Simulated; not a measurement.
System: SiO2, space group P4_32_12, 12 atoms in the cell.

```
Si O
1.0
     4.97559    0.00000    0.00000
     0.00000    4.97559    0.00000
     0.00000    0.00000    6.90089
Si O
4 8
Cartesian
  3.9966 3.9966 3.4504
  3.4668 1.5088 1.7252
  1.5088 3.4668 5.1757
  0.9790 0.9790 0.0000
  3.7902 0.5492 2.9815
  4.4263 1.1854 0.4690
  0.5492 3.7902 3.9194
  1.3024 1.9386 5.6446
  1.1854 4.4263 6.4319
  3.6732 3.0370 2.1942
  1.9386 1.3024 1.2562
  3.0370 3.6732 4.7067
```

Method: PBE, built-in PAW, no spin polarisation, no spin-orbit coupling, 6×6×4 k mesh, 420 eV cutoff.

What will the band structure and density of states look like? The path is Γ–X–M–Γ–Z–R–A–Z|X–R|M–A.

An insulator. The gap along this path is 5.73 eV and direct: both edges lie at Γ. The top valence level at Γ is a single band, not degenerate (spin aside). The top valence band spans 0.6 eV and the lowest conduction band 3.5 eV. The direct gaps are 9.27 eV at M, 7.38 eV at Z and 8.28 eV at R.

LDA, GGA and most meta-GGA functionals understate gaps. The cell is at 5 GPa in this functional. The usual form of SiO2 is α-quartz.

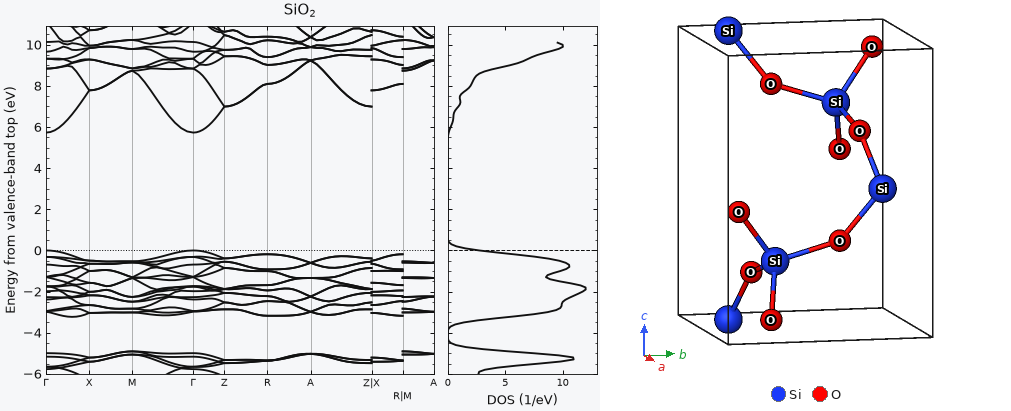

Band structure and density of states, beside the structure. Energies are counted from the top of the valence band. The DOS curve is built from the levels of the k mesh with Gaussians 0.55 eV wide, which also blur the band edges; ripples of that width can come from the mesh.

Run time: the PBE band structure behind this (12 atoms in its input) took 59 s on 4 threads of Intel Xeon at 2.5 GHz (Skylake/Cascade Lake), with a peak memory of 0.85 GiB. The command was `dft run input.yaml --threads 4 --pin off --max-ram 11264MiB --backend cpu --events-out ev --progress --plain --runs-dir out`. The host was shared, and the program was a development build.
